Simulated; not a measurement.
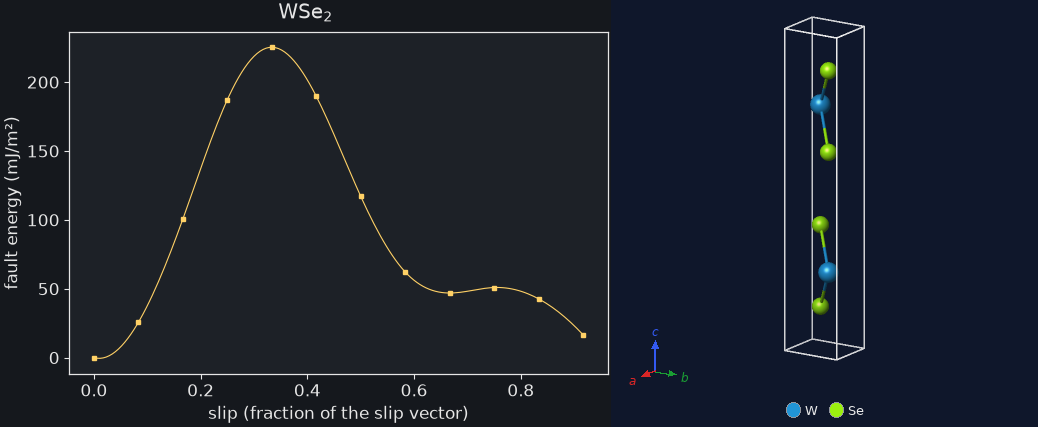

Plotted: fault energy against slip for WSe₂, space group P6_3/mmc (No. 194). The cell is drawn beside the plot.

Structure:
```xyz
6
Lattice="-3.2712 0.0000 0.0000 -1.6356 -2.8329 0.0000 0.0000 0.0000 13.2207" Properties=species:S:1:pos:R:3 pbc="T T T"
W    -1.6356   -0.9443    9.9155
W    -3.2712   -1.8886    3.3052
Se   -1.6356   -0.9443    1.6312
Se   -3.2712   -1.8886    8.2416
Se   -1.6356   -0.9443    4.9791
Se   -3.2712   -1.8886   11.5894
```

Calculation: rigid slide of a crystal across a plane by tilting cell vector c, one fault a cell, unrelaxed, by plane-wave density functional theory with PAW datasets, free energies less that of the undisturbed cell; scalar-relativistic. Level: PBEsol, no spin polarisation.

```csv
setting,value
wave cutoff,420 eV
k mesh,9×9×2
occupations,Gaussian
smearing width,0.05 eV
k shift,"(0, 0, 0) (mesh steps)"
start,relaxed
height of the cut,0 (fraction of cell vector c)
slip vector,"(1, 1) (multiples of cell vectors a and b)"
```

From this curve and the settings, what does the calculation give for the shear traction and gap on the k mesh at the same points?

The shear traction goes from 0.00 GPa at slip 0.0000 to −0.59 GPa at 0.9167, not monotonically, with a high of 1.92 GPa at 0.1667 and a low of −1.51 GPa at 0.5000. The gap on the k mesh stays open and runs from 1.139 eV at slip 0.0000 to 1.127 eV at 0.9167, with its largest value, 1.157 eV, at 0.6667, with its least value, 1.058 eV, at 0.3333.

```json
{"slip (fraction of the slip vector)": "0.0000", "shear traction (GPa)": "0.00", "gap on the k mesh (eV)": "1.139"}
{"slip (fraction of the slip vector)": "0.0833", "shear traction (GPa)": "1.12", "gap on the k mesh (eV)": "1.129"}
{"slip (fraction of the slip vector)": "0.1667", "shear traction (GPa)": "1.92", "gap on the k mesh (eV)": "1.102"}
{"slip (fraction of the slip vector)": "0.2500", "shear traction (GPa)": "1.51", "gap on the k mesh (eV)": "1.071"}
{"slip (fraction of the slip vector)": "0.3333", "shear traction (GPa)": "0.00", "gap on the k mesh (eV)": "1.058"}
{"slip (fraction of the slip vector)": "0.4167", "shear traction (GPa)": "-1.35", "gap on the k mesh (eV)": "1.077"}
{"slip (fraction of the slip vector)": "0.5000", "shear traction (GPa)": "-1.51", "gap on the k mesh (eV)": "1.113"}
{"slip (fraction of the slip vector)": "0.5833", "shear traction (GPa)": "-0.74", "gap on the k mesh (eV)": "1.143"}
{"slip (fraction of the slip vector)": "0.6667", "shear traction (GPa)": "0.00", "gap on the k mesh (eV)": "1.157"}
{"slip (fraction of the slip vector)": "0.7500", "shear traction (GPa)": "0.04", "gap on the k mesh (eV)": "1.141"}
{"slip (fraction of the slip vector)": "0.8333", "shear traction (GPa)": "-0.41", "gap on the k mesh (eV)": "1.120"}
{"slip (fraction of the slip vector)": "0.9167", "shear traction (GPa)": "-0.59", "gap on the k mesh (eV)": "1.127"}
```

Keep in mind: odd k mesh can miss points on the zone edge.

Run times: 12 of the runs behind this (PBEsol single point; inputs of 6 atoms) took 6.8 to 15 s of wall time each (median 10 s), on 2 threads of AMD EPYC 7R43 (Zen 3). Launch command: `dft run input.yaml --threads 2 --pin off --max-ram 5120MiB --backend cpu --events-out ev --progress --plain --runs-dir out`. The hosts were shared, so the times are rough. The program was a development build.
